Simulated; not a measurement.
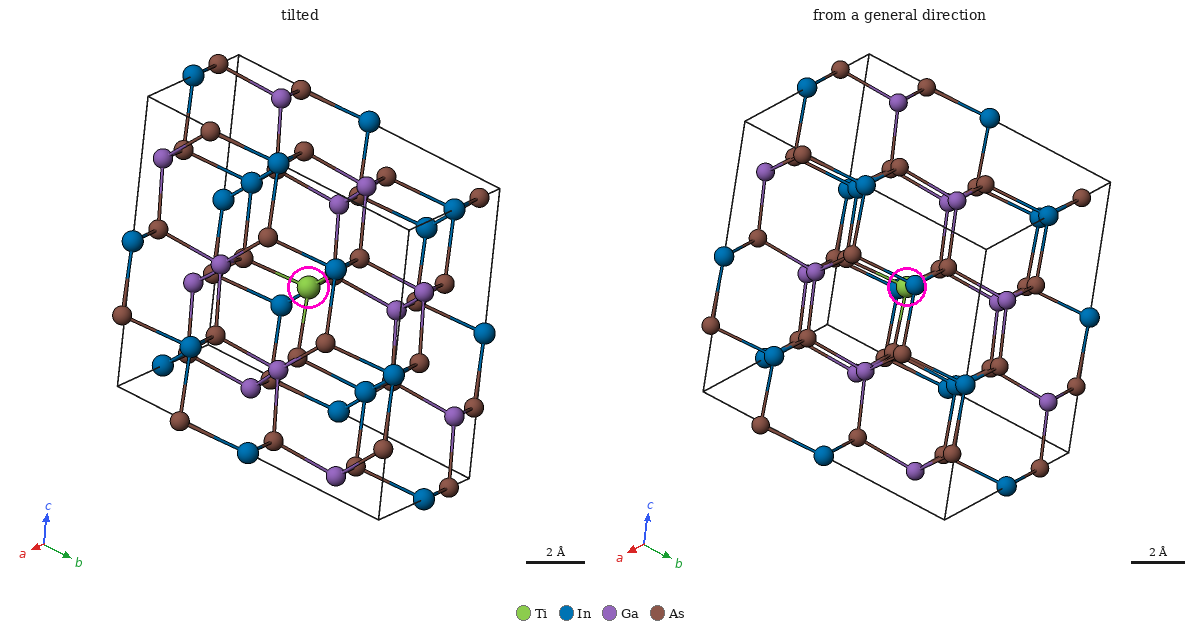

Structure drawing (ball-and-stick), viewed slightly off an axis and from a general direction. One supercell is framed, with atoms on its boundary repeated. The host is InGaAs$_{2}$, in a cell of 32 sites, and the cell is neutral. A ring marks the defect's site.

### Which defect is modelled here, and what are its neighbours?

Titanium on an indium site (a substitutional impurity). It is bonded to four As in a distorted tetrahedral arrangement at about 2.5 Å.

The atoms were relaxed in the host's cell with DFT PBE, scalar-relativistic, plane waves, PAW.

The PBE relaxation behind this (32 atoms in its input) took 3.6 min (wall time) on 4 threads of AMD EPYC 7B13 (Zen 3), with a peak memory of 4.8 GiB. The machine was shared, and the program was a development build.
